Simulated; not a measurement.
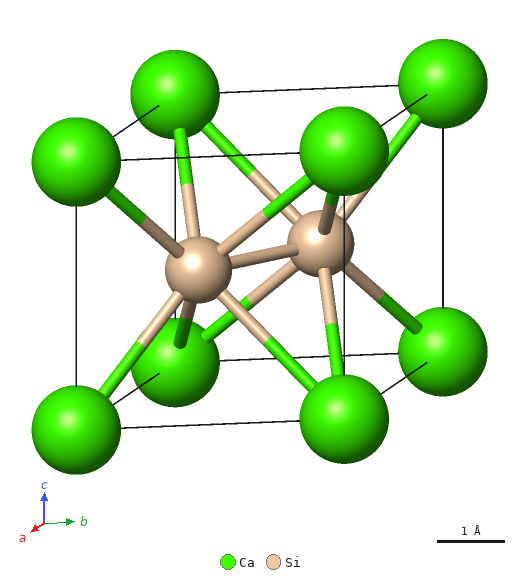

The starting point is a symmetric starting cell of CaSi$_{2}$. Style: ball-and-stick. Shown: the cell of the calculation, slightly off an axis.

All numbers below come from DFT PBEsol, scalar-relativistic, plane waves, PAW. (plane-wave cutoff 420 eV; k-point mesh 12 × 12 × 10; occupations gaussian; smearing width 0.1 eV; no spin polarisation)

Change: The cell is strained by +3.4 % along c and +0.4 % across it (volume +4.3 %), the atoms keeping their fractional coordinates. No relaxation follows. The starting cell wasn't computed here and needn't be at equilibrium, so the pressure needn't be due to the change alone.

**What is the effect?**

Among the bonded contacts that change: Ca–Si 3.169 → 3.225 Å, Si–Si 2.369 → 2.378 Å. The space group stays P6/mmm (No. 191). The pressure is −3.5 GPa (not all of it need come from the change, since the unchanged cell can be under pressure at this level too). The principal stresses (compression positive) are −3.8 GPa along c and −3.3 GPa across it. All forces vanish by symmetry.

Drawn alike, the variant:

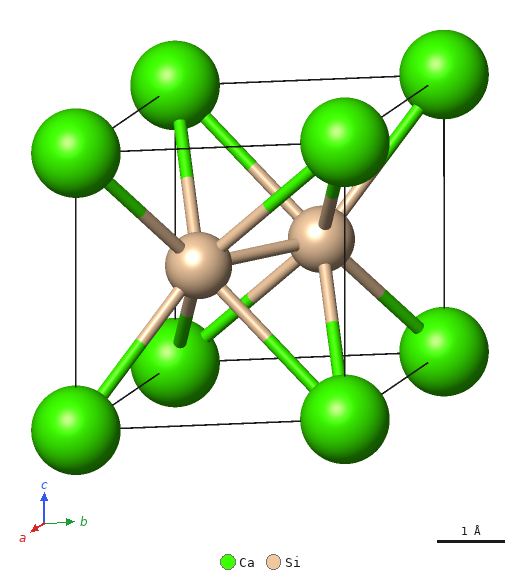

Timing: the PBEsol single point behind this (3 atoms in its input) needed 10 s of wall time on one thread (processor not recorded). The command was `dft run input.yaml --threads 1 --pin off --max-ram 1331MiB --backend cpu --events-out ev --progress --plain --runs-dir out`. The program was a development build.
